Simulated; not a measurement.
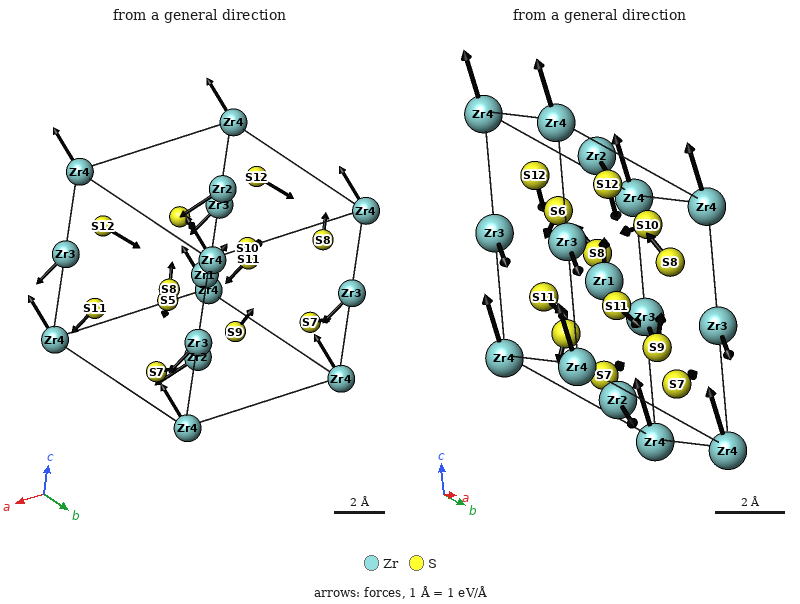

This spheres-only model is shown from two general directions. Lines trace the edges of the simulation cell. The arrows are the computed forces on the atoms.

System: ZrS₂. Calculation details: unnamed code, DFT PBEsol, scalar-relativistic, plane waves, PAW; a basis cut at 420 eV, Brillouin-zone sampling on a 6×6×6 mesh, Gaussian smearing of 0.05 eV, no spin polarisation.

Question: Are the forces small enough to call this converged?

Answer: No. The atoms still feel forces of up to about 1.6 eV/Å, far above a usual threshold of 0.01 to 0.03 eV/Å.

Provenance: a structure as deposited in the Crystallography Open Database. The cell was then strained or its atoms displaced on purpose. It went into a calculation with the program.

Run time: the PBEsol single point behind this (12 atoms in its input) took 72 s (wall time) on 2 threads of Intel Xeon Platinum 8175M (Skylake/Cascade Lake), with a peak memory of 1.4 GiB. The host was shared, and the program was a development build.
